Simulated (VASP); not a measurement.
# Geometry relaxation of Se (part 2 of 3)

Se (Im-3m, 1 atom in the cell); Kohn-Sham DFT of a periodic cell, PBEsol, spin-orbit coupling, VASP PAW PBE potentials, recommended (VASP 6.6.1); cutoff 520 eV, 21×21×21 k-mesh, Gaussian smearing of 0.1 eV, non-collinear spins. The structure derives from an entry of the Crystallography Open Database.

Geometry of the input (Å; fractional positions):
```
2.0295  1.1717  0.8285
-2.0295  1.1717  0.8285
0.0000  -2.3435  0.8285
Se 0.0000  0.0000  0.0000
```

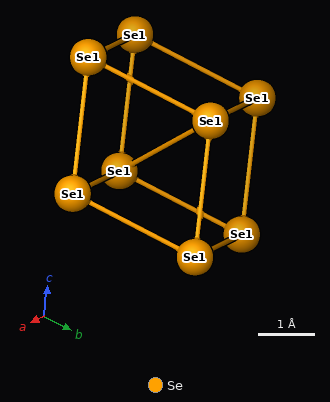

**Figure 1.** The input geometry (ball-and-stick view of the cell of the calculation, seen slightly off an axis; atoms are numbered from 1 in the order of the input).

## Parts of OUTCAR, continued
```
   k-points           NKPTS =   2431   k-points in BZ     NKDIM =   2431   number of bands    NBANDS=     14
   number of dos      NEDOS =    301   number of ions     NIONS =      1
   total plane-waves  NPLWV =   5832
   dimension x,y,z NGX =    18 NGY =   18 NGZ =   18
   dimension x,y,z NGXF=    36 NGYF=   36 NGZF=   36
   ions per type =               1
   NGX,Y,Z   is equivalent  to a cutoff of  12.04, 12.04, 12.04 a.u.
   NGXF,Y,Z  is equivalent  to a cutoff of  24.08, 24.08, 24.08 a.u.
 SYSTEM =  unknown system
   PREC   = accura    normal or accurate (medium, high low for compatibility)
   ISTART =      0    job   : 0-new  1-cont  2-samecut
   ICHARG =      2    charge: 1-file 2-atom 10-const
   ISPIN  =      1    spin polarized calculation?
   LNONCOLLINEAR =      T non collinear calculations
   LSORBIT =      T    spin-orbit coupling
   LASPH  =      T    aspherical Exc in radial PAW
   ENCUT  =  520.0 eV  38.22 Ry    6.18 a.u.   4.62  4.62  4.62*2*pi/ulx,y,z
   NELM   =    100;   NELMIN=  2; NELMDL= -5     # of ELM steps
   EDIFF  = 0.1E-06   stopping-criterion for ELM
   LREAL  =      F    real-space projection
   EDIFFG = -.2E-02   stopping-criterion for IOM
   NSW    =     80    number of steps for IOM
   IBRION =      2    ionic relax: 0-MD 1-quasi-New 2-CG
   NFREE  =      1    steps in history (QN), initial steepest desc. (CG)
   ISIF   =      3    stress and relaxation
   ISYM   =      2    0-nonsym 1-usesym 2-fastsym
   POTIM  = 0.5000    time-step for ionic-motion
   TEBEG  =    0.0;   TEEND  =   0.0 temperature during run
   PSTRESS=  750.0 pullay stress
   NELECT =       6.0000    total number of electrons
   NUPDOWN=      -1.0000    fix difference up-down
   EMIN   =  10.00;   EMAX   =-10.00  energy-range for DOS
   EFERMI =   0.00;   METHOD = LEGACY
   ISMEAR =     0;   SIGMA  =   0.10  broadening in eV -4-tet -1-fermi 0-gaus
   EFERMI_NEDOS =   21; number of points for ismear=-14 and -15
   IALGO  =     68    algorithm
   IMIX   =      4    mixing-type and parameters
     AMIX     =   0.40;   BMIX     =  1.00
     AMIX_MAG =   1.60;   BMIX_MAG =  1.00
  volume/ion in A,a.u.               =      11.82        79.77
  Fermi-wavevector in a.u.,A,eV,Ry     =   1.305893  2.467780 23.202779  1.705356
  Thomas-Fermi vector in A             =   2.436731
   LORBIT       =     11    0 simple, 1 ext, 2 COOP (PROOUT), +10 PAW based schemes
   GGA     = PS    functional components
   LHFCALC =     F    Hartree Fock is set to
   AEXX    =    0.0000 exact exchange contribution
   IVDW    =     0    specifies the selected vdW correction
   LEPSILON=     F    determine dielectric tensor
   LRPA    =     F    only Hartree local field effects (RPA)
 conjugate gradient relaxation of ions
 RMM-DIIS sequential band-by-band and
 Gauss-broadening in eV      SIGMA  =   0.10
  energy-cutoff  :      520.00
  volume of cell :       11.82
 maximum number of plane-waves:       662
   NGX =  9   NGY =  9   NGZ =  9

--------------------------------------- Ionic step        1  -------------------------------------------

 number of electron       5.9999998 magnetization       0.0000000      0.0000000      0.0000000

 number of electron       5.9999998 magnetization       0.0000001      0.0000000     -0.0000000

 number of electron       5.9999998 magnetization      -0.0000000     -0.0000000      0.0000000

 Free energy of the ion-electron system (eV)
  ---------------------------------------------------
  ext. energy  EPLUGINS =         0.00000000
  ---------------------------------------------------
  free energy    TOTEN  =        -1.54566407 eV

  energy without entropy =       -1.54403625  energy(sigma->0) =       -1.54485016

------------------------ aborting loop because EDIFF is reached ----------------------------------------

  FORCE on cell =-STRESS in cart. coord.  units (eV):
  Direction    XX          YY          ZZ          XY          YZ          ZX
  --------------------------------------------------------------------------------------
  -------------------------------------------------------------------------------------
  Total        9.2225797      9.2223934      9.2228325      0.0000000     -0.0000494      0.0000000
  in kB     1249.9996512   1249.9744009   1250.0339120      0.0000000     -0.0066969      0.0000000
  external PRESSURE =     500.0026547 kB  Pullay stress =     750.0000000 kB

 VOLUME and BASIS-vectors are now :
 -----------------------------------------------------------------------------
  energy-cutoff  :      520.00
  volume of cell :       11.82
      direct lattice vectors                 reciprocal lattice vectors
     2.029472403  1.171737189  0.828492331     0.246369450  0.142238949  0.402337259
    -2.029472403  1.171737189  0.828492331    -0.246369450  0.142238949  0.402337259
     0.000000000 -2.343474378  0.828492331     0.000000000 -0.284477899  0.402337259

 POSITION                                       TOTAL-FORCE (eV/Angst)
 -----------------------------------------------------------------------------------
      0.00000      0.00000      0.00000         0.000000      0.000000     -0.000000
 -----------------------------------------------------------------------------------
    total drift:                               -0.000000      0.000000      0.000000

  FREE ENERGIE OF THE ION-ELECTRON SYSTEM (eV)
  ---------------------------------------------------
  free  energy   TOTEN  =        -1.5456640666 eV

  energy  without entropy=       -1.5440362533  energy(sigma->0) =       -1.54485016

  enthalpy is  TOTEN    =         3.9878852893 eV   P V=        5.5335493559

--------------------------------------- Ionic step        2  -------------------------------------------

 number of electron       5.9999995 magnetization       0.0000008      0.0000000      0.0000000

 number of electron       5.9999995 magnetization      -0.0000008      0.0000000      0.0000000

 number of electron       5.9999995 magnetization       0.0000003     -0.0000000     -0.0000000

 number of electron       5.9999995 magnetization      -0.0000000     -0.0000000     -0.0000000

 E-fermi :   6.0323     XC(G=0): -10.9535     alpha+bet :-11.1125

 val. band max:        6.0322186217   @ k =  -0.2381  -0.2381   0.2857
 cond. band min:       6.0399437498   @ k =  -0.1905   0.3810   0.1905
 fundamental gap:      0.0077251281
 Fermi energy:         6.0323056558

 k-point     1 :       0.0000    0.0000    0.0000
  band No.  band energies     occupation
      1     -10.5709      1.00000
      2     -10.5709      1.00000
      3       8.8329      0.00000
      4       8.8329      0.00000
      5       9.4923      0.00000
      6       9.4923      0.00000
      7       9.4927      0.00000
      8       9.4927      0.00000
      9      18.5245      0.00000
     10      18.5245      0.00000
     11      18.5248      0.00000
     12      18.5248      0.00000
     13      18.5708      0.00000
     14      18.5708      0.00000

 k-point     2 :       0.0476   -0.0000   -0.0000
  band No.  band energies     occupation
      1     -10.5201      1.00000
      2     -10.5201      1.00000
      3       8.6589      0.00000
      4       8.6589      0.00000
      5       9.2575      0.00000
      6       9.2575      0.00000
      7       9.4318      0.00000
      8       9.4318      0.00000
      9      18.3039      0.00000
     10      18.3039      0.00000
     11      18.4120      0.00000
     12      18.4121      0.00000
     13      18.7624      0.00000
     14      18.7624      0.00000

 k-point     3 :       0.0952   -0.0000    0.0000
  band No.  band energies     occupation
      1     -10.3684      1.00000
      2     -10.3684      1.00000
      3       7.9641      0.00000
      4       7.9641      0.00000
      5       8.8342      0.00000
      6       8.8342      0.00000
      7       9.3017      0.00000
      8       9.3017      0.00000
      9      17.7424      0.00000
     10      17.7425      0.00000
     11      17.7509      0.00000
     12      17.7509      0.00000
     13      19.3924      0.00000
     14      19.3936      0.00000

 k-point     4 :       0.1429    0.0000   -0.0000
  band No.  band energies     occupation
      1     -10.1178      1.00000
      2     -10.1178      1.00000
      3       6.8254      0.00000
      4       6.8254      0.00000
      5       8.3929      0.00000
      6       8.3929      0.00000
      7       9.1606      0.00000
      8       9.1606      0.00000
      9      16.7229      0.00000
     10      16.7240      0.00000
     11      17.0884      0.00000
     12      17.0884      0.00000
     13      20.6711      0.00000
     14      20.7058      0.00000

 k-point     5 :       0.1905   -0.0000    0.0000
  band No.  band energies     occupation
      1      -9.7725      1.00000
      2      -9.7725      1.00000
      3       5.5033      1.00000
      4       5.5033      1.00000
      5       7.9190      0.00000
      6       7.9190      0.00000
      7       9.0138      0.00000
      8       9.0138      0.00000
      9      15.7942      0.00000
     10      15.7942      0.00000
     11      16.4356      0.00000
     12      16.4356      0.00000
     13      20.6237      0.00000
     14      20.6238      0.00000

 [... the levels of 18 k-points are left out ...]

 k-point    24 :      -0.3810    0.0476   -0.0000
  band No.  band energies     occupation
      1      -7.9476      1.00000
      2      -7.9476      1.00000
      3       0.9530      1.00000
      4       0.9530      1.00000
      5       6.3394      0.00001
      6       6.3394      0.00001
      7       8.3208      0.00000
      8       8.3208      0.00000
      9      13.7425      0.00000
     10      13.7425      0.00000
     11      14.9634      0.00000
     12      14.9634      0.00000
     13      21.0735      0.00000
     14      21.0735      0.00000

 [... further k-points ...]

------------------------ aborting loop because EDIFF is reached ----------------------------------------

  FORCE on cell =-STRESS in cart. coord.  units (eV):
  Direction    XX          YY          ZZ          XY          YZ          ZX
  --------------------------------------------------------------------------------------
  -------------------------------------------------------------------------------------
  Total       -0.0147425     -0.0146586     -0.0151049      0.0000000     -0.0000358      0.0000000
  in kB       -1.2224360     -1.2154756     -1.2524879      0.0000000     -0.0029649      0.0000000
  external PRESSURE =    -751.2301332 kB  Pullay stress =     750.0000000 kB

 VOLUME and BASIS-vectors are now :
 -----------------------------------------------------------------------------
  energy-cutoff  :      520.00
  volume of cell :       19.32
      direct lattice vectors                 reciprocal lattice vectors
     2.390654794  1.380257127  0.975945275     0.209147720  0.120750966  0.341548473
    -2.390654794  1.380257127  0.975945275    -0.209147720  0.120750966  0.341548473
     0.000000000 -2.760520178  0.975953648     0.000000000 -0.241499860  0.341547740

 POSITION                                       TOTAL-FORCE (eV/Angst)
 -----------------------------------------------------------------------------------
      0.00000     -0.00001      2.92784         0.000000      0.000000      0.000000
 -----------------------------------------------------------------------------------
    total drift:                               -0.000000      0.000000      0.000000

  FREE ENERGIE OF THE ION-ELECTRON SYSTEM (eV)
  ---------------------------------------------------
  free  energy   TOTEN  =        -3.4182136265 eV

  energy  without entropy=       -3.4131543564  energy(sigma->0) =       -3.41568399

  enthalpy is  TOTEN    =         5.6267354926 eV   P V=        9.0449491191

--------------------------------------- Ionic step        3  -------------------------------------------

 number of electron       5.9999998 magnetization       0.0000002     -0.0000000     -0.0000000

 number of electron       5.9999998 magnetization      -0.0000000      0.0000000      0.0000000

------------------------ aborting loop because EDIFF is reached ----------------------------------------

  FORCE on cell =-STRESS in cart. coord.  units (eV):
  Direction    XX          YY          ZZ          XY          YZ          ZX
  --------------------------------------------------------------------------------------
  -------------------------------------------------------------------------------------
  Total        5.7195105      5.7195429      5.7192633      0.0000000     -0.0000401      0.0000000
  in kB      678.5589942    678.5628330    678.5296623      0.0000000     -0.0047598      0.0000000
  external PRESSURE =     -71.4495035 kB  Pullay stress =     750.0000000 kB

 VOLUME and BASIS-vectors are now :
 -----------------------------------------------------------------------------
  energy-cutoff  :      520.00
  volume of cell :       13.50
      direct lattice vectors                 reciprocal lattice vectors
     2.121579350  1.224912913  0.866095052     0.235673485  0.136064263  0.384868990
    -2.121579350  1.224912913  0.866095052    -0.235673485  0.136064263  0.384868990
     0.000000000 -2.449827336  0.866097187     0.000000000 -0.272127854  0.384868753

 POSITION                                       TOTAL-FORCE (eV/Angst)
 -----------------------------------------------------------------------------------
      0.00000      0.00000      0.00000         0.000000      0.000000     -0.000000
 -----------------------------------------------------------------------------------
    total drift:                               -0.000000      0.000000      0.000000

  FREE ENERGIE OF THE ION-ELECTRON SYSTEM (eV)
  ---------------------------------------------------
  free  energy   TOTEN  =        -2.5292013805 eV

  energy  without entropy=       -2.5267839171  energy(sigma->0) =       -2.52799265

  enthalpy is  TOTEN    =         3.7924787416 eV   P V=        6.3216801221

[... ionic steps 4 to 12 ...]

--------------------------------------- Ionic step       13  -------------------------------------------

 number of electron       5.9999999 magnetization      -0.0000000     -0.0000000      0.0000000

------------------------ aborting loop because EDIFF is reached ----------------------------------------
```

The PBEsol cell relaxation with spin-orbit coupling behind this took 11 min (wall time) on 4 MPI ranks of Intel Xeon Platinum 8488C (Sapphire Rapids). Command: `mpirun -np 4 vasp_ncl > vasp.out`. The host was shared, so the time is rough.
